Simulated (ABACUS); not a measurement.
**Run report: CdTe, single-point calculation at one volume of an equation of state (part 1 of 2)**

System: CdTe (P6₃mc, 4 atoms in the cell).
Method: Kohn-Sham DFT of a periodic cell, PBEsol, PseudoDojo NC SR 0.4.1 PBEsol standard, no spin polarisation (ABACUS 3.10.1).

The structure derives from a Materials Project entry. It belongs to a series of runs on one base structure; here: volume scaled by 0.96.

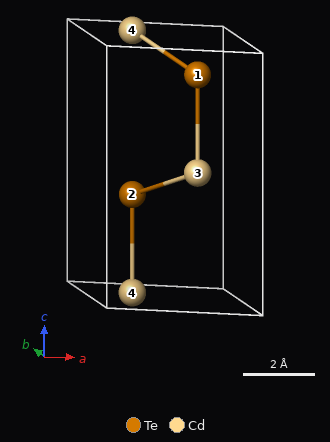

**Figure 1.** The structure as given in the input (ball-and-stick view of the cell of the calculation, seen slightly off an axis; atoms are numbered from 1 in the order of the input). An atom can appear more than once, as a periodic image. Near neighbours in the periodic cell (some may lie outside the picture): Te has 4 Cd at 2.80 to 2.81 Å; Cd has 4 Te at 2.80 to 2.81 Å.

### Input file
```
INPUT_PARAMETERS
suffix              CdTe
calculation         scf
basis_type          pw
pseudo_dir          ./
symmetry            1
dft_functional      pbesol
ecutwfc             103
pseudo_rcut         7
nspin               1
nbands              44
ks_solver           dav
smearing_method     fd
smearing_sigma      0.00367493
scf_thr             1e-08
scf_nmax            100
mixing_type         broyden
mixing_beta         0.7
cal_force           1
cal_stress          1
kpar                4
```

### File STRU
```
ATOMIC_SPECIES
Te 127.6000 Te.upf
Cd 112.4140 Cd.upf

LATTICE_CONSTANT
1.8897261246

LATTICE_VECTORS
4.5706477597 0.0000000000 0.0000000000
-2.2853238799 3.9582970716 0.0000000000
0.0000000000 0.0000000000 7.4996840146

ATOMIC_POSITIONS
Direct

Te
0.0
2
0.6666666667 0.3333333333 0.8746354400 1 1 1
0.3333333333 0.6666666667 0.3746354400 1 1 1

Cd
0.0
2
0.6666666667 0.3333333333 0.5003645600 1 1 1
0.3333333333 0.6666666667 0.0003645600 1 1 1
```

### File KPT
```
K_POINTS
0
Gamma
7 7 4 0 0 0
```

Launched with:
```bash
OMP_NUM_THREADS=1 mpirun -np 4 abacus > log
```

### The program's output
```
ABACUS v3.10.1

               Atomic-orbital Based Ab-initio Computation at UStc

 ------------------------------------------------------------------------------------

 READING GENERAL INFORMATION
                           global_out_dir = OUT.CdTe/
                           global_in_card = INPUT
                               pseudo_dir = ./
                              orbital_dir =
                                    DSIZE = 4
                                    GSIZE = 1

 READING UNITCELL INFORMATION
                                    ntype = 2
                  lattice constant (Bohr) = 1.88973
              lattice constant (Angstrom) = 1

 READING ATOM TYPE 1
                               atom label = Te
                      L=0, number of zeta = 1
                      L=1, number of zeta = 1
                      L=2, number of zeta = 1
             number of atom for this type = 2

 READING ATOM TYPE 2
                               atom label = Cd
                      L=0, number of zeta = 1
                      L=1, number of zeta = 1
                      L=2, number of zeta = 1
             number of atom for this type = 2

                        TOTAL ATOM NUMBER = 4
DIRECT COORDINATES
    atom                   x                   y                   z     mag                  vx                  vy                  vz
taud_Te1            0.6666666667        0.3333333333        0.8746354400  0.0000        0.0000000000        0.0000000000        0.0000000000
taud_Te2            0.3333333333        0.6666666667        0.3746354400  0.0000        0.0000000000        0.0000000000        0.0000000000
taud_Cd1            0.6666666667        0.3333333333        0.5003645600  0.0000        0.0000000000        0.0000000000        0.0000000000
taud_Cd2            0.3333333333        0.6666666667        0.0003645600  0.0000        0.0000000000        0.0000000000        0.0000000000

                          Volume (Bohr^3) = 915.642
                             Volume (A^3) = 135.684

 Lattice vectors: (Cartesian coordinate: in unit of a_0)
             +4.57065                  +0                  +0
             -2.28532             +3.9583                  +0
                   +0                  +0            +7.49968
 Reciprocal vectors: (Cartesian coordinate: in unit of 2 pi/a_0)
            +0.218787           +0.126317                  -0
                   -0           +0.252634                  -0
                   +0                  -0           +0.133339
 The esolver type has been set to : ksdft_pw

                PAO radial cut off (Bohr) = 7

 Read in pseudopotential file is Te.upf
                     pseudopotential type = NC
          exchange-correlation functional = PBESOL
                 nonlocal core correction = 1
                        valence electrons = 16
                                     lmax = 2
                           number of zeta = 3
                     number of projectors = 6
                           L of projector = 0
                           L of projector = 0
                           L of projector = 1
                           L of projector = 1
                           L of projector = 2
                           L of projector = 2
                PAO radial cut off (Bohr) = 7

 Read in pseudopotential file is Cd.upf
                     pseudopotential type = NC
          exchange-correlation functional = PBESOL
                 nonlocal core correction = 1
                        valence electrons = 20
                                     lmax = 2
                           number of zeta = 4
                     number of projectors = 6
                           L of projector = 0
                           L of projector = 0
                           L of projector = 1
                           L of projector = 1
                           L of projector = 2
                           L of projector = 2
     initial pseudo atomic orbital number = 38

 SETUP THE ELECTRONS NUMBER
            electron number of element Te = 16
      total electron number of element Te = 32
            electron number of element Cd = 20
      total electron number of element Cd = 40
            AUTOSET number of electrons:  = 72
                           occupied bands = 36
                                   NBANDS = 44
                                   NLOCAL = 36

%%%%%%%%%%%%%%%%%%%%%%%%%%%%%%%%%%%%%%%%%%%%%%%%%%%%%%%%%%%%%%%%%%%%%%%%%%%%%%%%%%%%%%%%%%%%%%%%%%%%%%%%%%
 Warning: the number of valence electrons in pseudopotential > 6 for Te: [Kr] 4d10 5s2 5p4
 Warning: the number of valence electrons in pseudopotential > 12 for Cd: [Kr] 4d10 5s2
 Pseudopotentials with additional electrons can yield (more) accurate outcomes, but may be less efficient.
 If you're confident that your chosen pseudopotential is appropriate, you can safely ignore this warning.
%%%%%%%%%%%%%%%%%%%%%%%%%%%%%%%%%%%%%%%%%%%%%%%%%%%%%%%%%%%%%%%%%%%%%%%%%%%%%%%%%%%%%%%%%%%%%%%%%%%%%%%%%%

 SETUP THE PLANE WAVE BASIS
 energy cutoff for charge/potential (unit:Ry) = 412
            fft grid for charge/potential = [ 60, 60, 96 ]
                        fft grid division = [ 1, 1, 1 ]
        big fft grid for charge/potential = [ 60, 60, 96 ]
                                     nbxx = 345600
                                     nrxx = 345600

 SETUP PLANE WAVES FOR CHARGE/POTENTIAL
                    number of plane waves = 129325
                         number of sticks = 2107

 PARALLEL PW FOR CHARGE/POTENTIAL
     PROC   COLUMNS(POT)             PW
        1           2107         129325
 --------------- sum -------------------
        1           2107         129325
                            number of |g| = 5473
                                  max |g| = 37.264
                                  min |g| = 0

----------- Double Check Mixing Parameters Begin ------------
mixing_type: broyden
mixing_beta: 0.7
mixing_gg0: 1
mixing_gg0_min: 0.1
mixing_ndim: 8
----------- Double Check Mixing Parameters End ------------

 LATTICE VECTORS: (CARTESIAN COORDINATE: IN UNIT OF A0)
             +4.57065                  +0                  +0
             -2.28532             +3.9583                  +0
                   +0                  +0            +7.49968
                       right hand lattice = 1
                                   NORM_A = 4.57065
                                   NORM_B = 4.57065
                                   NORM_C = 7.49968
                           ALPHA (DEGREE) = 90
                           BETA  (DEGREE) = 90
                           GAMMA (DEGREE) = 120

 The lattice vectors have been changed (STRU_SIMPLE.cif)

(for optimal symmetric configuration:)
                             BRAVAIS TYPE = 4
                     BRAVAIS LATTICE NAME = 04. Hexagonal cell
                                    ibrav = 4
                                    IBRAV = 4
                                  BRAVAIS = HEXAGONAL CELL
                       LATTICE CONSTANT A = 4.57065
                                C/A RATIO = 1.64084
Original cell was already a primitive cell.
                        ROTATION MATRICES = 24
              PURE POINT GROUP OPERATIONS = 6
                   SPACE GROUP OPERATIONS = 12
                                       C2 = 0
                                       C3 = 2
                                       C4 = 0
                                       C6 = 0
                                       S1 = 3
                                       S3 = 0
                                       S4 = 0
                                       S6 = 0
                              POINT GROUP = C_3v
                                       C2 = 1
                                       C3 = 2
                                       C4 = 0
                                       C6 = 2
                                       S1 = 6
                                       S3 = 0
                                       S4 = 0
                                       S6 = 0
               POINT GROUP IN SPACE GROUP = C_6v

 SETUP K-POINTS
                                    nspin = 1
                   Input type of k points = Monkhorst-Pack(Gamma)
                                   nkstot = 196
                       right hand lattice = 1
(for reciprocal lattice: )
                             BRAVAIS TYPE = 4
                     BRAVAIS LATTICE NAME = 04. Hexagonal cell
                                    ibrav = 4
                       right hand lattice = 1
(for k-lattice: )
                             BRAVAIS TYPE = 4
                     BRAVAIS LATTICE NAME = 04. Hexagonal cell
                                    ibrav = 4
                       right hand lattice = 1
                        ROTATION MATRICES = 24
                               nkstot_ibz = 24
K-POINTS REDUCTION ACCORDING TO SYMMETRY
     IBZ    DIRECT_X    DIRECT_Y    DIRECT_Z  WEIGHT  ibz2bz
       1  0.00000000  0.00000000  0.00000000  0.0051       0
       2 -0.14285714  0.14285714  0.00000000  0.0306       1
       3 -0.28571429  0.28571429  0.00000000  0.0306       2
       4 -0.42857143  0.42857143  0.00000000  0.0306       3
       5 -0.14285714  0.28571429  0.00000000  0.0306       8
       6 -0.28571429  0.42857143  0.00000000  0.0612       9
       7  0.42857143  0.42857143  0.00000000  0.0306      10
       8  0.42857143  0.28571429  0.00000000  0.0306      16
       9  0.00000000  0.00000000  0.25000000  0.0102      49
      10 -0.14285714  0.14285714  0.25000000  0.0612      50
      11 -0.28571429  0.28571429  0.25000000  0.0612      51
      12 -0.42857143  0.42857143  0.25000000  0.0612      52
      13 -0.14285714  0.28571429  0.25000000  0.0612      57
      14 -0.28571429  0.42857143  0.25000000  0.1224      58
      15  0.42857143  0.42857143  0.25000000  0.0612      59
      16  0.42857143  0.28571429  0.25000000  0.0612      65
      17  0.00000000  0.00000000  0.50000000  0.0051      98
      18 -0.14285714  0.14285714  0.50000000  0.0306      99
      19 -0.28571429  0.28571429  0.50000000  0.0306     100
      20 -0.42857143  0.42857143  0.50000000  0.0306     101
      21 -0.14285714  0.28571429  0.50000000  0.0306     106
      22 -0.28571429  0.42857143  0.50000000  0.0612     107
      23  0.42857143  0.42857143  0.50000000  0.0306     108
      24  0.42857143  0.28571429  0.50000000  0.0306     114

                               nkstot now = 24
[... K-POINTS DIRECT COORDINATES: 24 rows ...]

           k-point number in this process = 6
       minimum distributed K point number = 6
[... stars of the k points ...]

[... K-POINTS CARTESIAN COORDINATES: 6 rows ...]

[... K-POINTS DIRECT COORDINATES: 6 rows ...]

 SETUP PLANE WAVES FOR WAVE FUNCTIONS
     energy cutoff for wavefunc (unit:Ry) = 103
              fft grid for wave functions = [ 60, 60, 96 ]
                    number of plane waves = 17969
                         number of sticks = 571

 PARALLEL PW FOR WAVE FUNCTIONS
     PROC   COLUMNS(POT)             PW
        1            571          17969
 --------------- sum -------------------
        1            571          17969

 SETUP NONLOCAL PSEUDOPOTENTIALS IN PLANE WAVE BASIS
 Te non-local projectors:
 projector 1 L=0
 projector 2 L=0
 projector 3 L=1
 projector 4 L=1
 projector 5 L=2
 projector 6 L=2
 Cd non-local projectors:
 projector 1 L=0
 projector 2 L=0
 projector 3 L=1
 projector 4 L=1
 projector 5 L=2
 projector 6 L=2
      TOTAL NUMBER OF NONLOCAL PROJECTORS = 72

 Init Non-Local PseudoPotential table :
 Init Non-Local-Pseudopotential done.

                                     npwx = 16178

 Make real space PAO into reciprocal space.
       max mesh points in Pseudopotential = 701
     dq(describe PAO in reciprocal space) = 0.01
                                    max q = 1222

 number of pseudo atomic orbitals for Te is 3
WARNING: norm of atomic wavefunction # 2 of atomic type Te is 0.999977, renormalized
WARNING: norm of atomic wavefunction # 3 of atomic type Te is 0.99875, renormalized

 number of pseudo atomic orbitals for Cd is 4
WARNING: norm of atomic wavefunction # 3 of atomic type Cd is 0.999996, renormalized
WARNING: norm of atomic wavefunction # 4 of atomic type Cd is 0.997645, renormalized

 -------------------------------------------
 SELF-CONSISTENT
 -------------------------------------------

                                 init_chg = atomic

 PW ALGORITHM --------------- ION=   1  ELEC=   1--------------------------------

 Notice: Threshold on eigenvalues was too large.
 hsover_error=0.72 > DRHO=0.105696
 Origin diag ethr = 0.01
 New diag ethr = 0.0001468

 Density error is 0.10663419521
                          Error Threshold = 0.000146799545563
----------------------------------------------------------
     Energy           Rydberg                 eV
----------------------------------------------------------
 E_KohnSham     -1119.6294023628     -15233.3395204687
 E_Harris       -1124.2953067198     -15296.8224060471
 E_Fermi        0.5772932929         7.8544782006
----------------------------------------------------------

 PW ALGORITHM --------------- ION=   1  ELEC=   2--------------------------------

 Density error is 0.0192873895029
                          Error Threshold = 0.000148103048903
----------------------------------------------------------
     Energy           Rydberg                 eV
----------------------------------------------------------
 E_KohnSham     -1119.6554728967     -15233.6942282801
 E_Harris       -1117.1404365765     -15199.4754036481
 E_Fermi        0.5831533042         7.9342077450
----------------------------------------------------------

 PW ALGORITHM --------------- ION=   1  ELEC=   3--------------------------------

 Density error is 0.000947416088692
                          Error Threshold = 2.67880409763e-05
----------------------------------------------------------
     Energy           Rydberg                 eV
----------------------------------------------------------
 E_KohnSham     -1119.6600499293     -15233.7565020027
 E_Harris       -1120.2435422525     -15241.6953223382
 E_Fermi        0.5839659369         7.9452641795
----------------------------------------------------------

 PW ALGORITHM --------------- ION=   1  ELEC=   4--------------------------------

 Density error is 3.14207068649e-05
                          Error Threshold = 1.31585567874e-06
----------------------------------------------------------
     Energy           Rydberg                 eV
----------------------------------------------------------
 E_KohnSham     -1119.6602097718     -15233.7586767721
 E_Harris       -1119.5851423442     -15232.7373320217
 E_Fermi        0.5837030700         7.9416876919
----------------------------------------------------------
```
